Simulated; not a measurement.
**Geometry relaxation, with input and output: SnO (part 3 of 3)**

Continued. System: SnO (slab, 8 atoms in the cell). Method: DFT PBE+D3(BJ), scalar-relativistic, plane waves, PAW, PAW set soft_1, no spin polarisation; cutoff 420 eV, 7×7×1 k-mesh, Gaussian smearing of 0.05 eV. The structure derives from a Materials Project entry. The input holds or restrains some coordinates.

Geometry of the input (Å; fractional positions):
```
3.8202  0.0000  0.0000
0.0000  3.8202  0.0000
0.0000  0.0000  22.2261
Sn 0.7500  0.2500  0.2025
O  0.2500  0.2500  0.2556
O  0.7500  0.7500  0.2556
Sn 0.2500  0.7500  0.3088
Sn 0.2500  0.7500  0.4933
O  0.7500  0.7500  0.5464
O  0.2500  0.2500  0.5464
Sn 0.7500  0.2500  0.5996
```

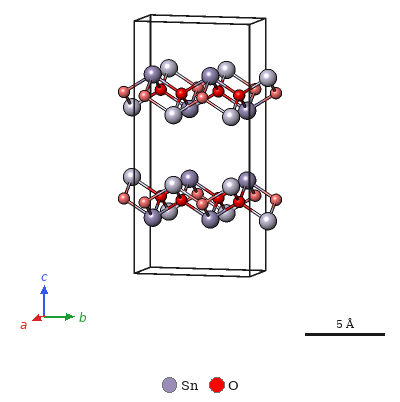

**Figure 1.** The geometry at step 6 of the log (ball-and-stick view of the 1 × 2 repeat of the cell, with the vacuum cut short, seen slightly off an axis; neighbours outside the cell are drawn fainter).

### Results in brief

| quantity | value |
| --- | --- |
| outcome | converged under the restraints of the input |
| electrons treated | 80 |
| free energy | −26368.0713 eV |
| vacuum level above the Fermi level, top face | 3.88 eV |
| vacuum level above the Fermi level, bottom face | 3.88 eV |
| Fermi energy | 2.288 eV |
| gap on the k-point mesh | 2.62 eV |
| final volume | 324.36 Å³ |
| vacuum level above the Fermi level (upper face) | 3.88 eV |
| largest force (length of the vector) at the end, held atoms and coordinates included | 0.001 eV/Å |
| wall time | 88 s (CPU time 2.8 min) |
| peak memory | 0.57 GiB |

Hardware: 2 threads of Arm Neoverse N1. The host was shared with other jobs. The program was a development build.
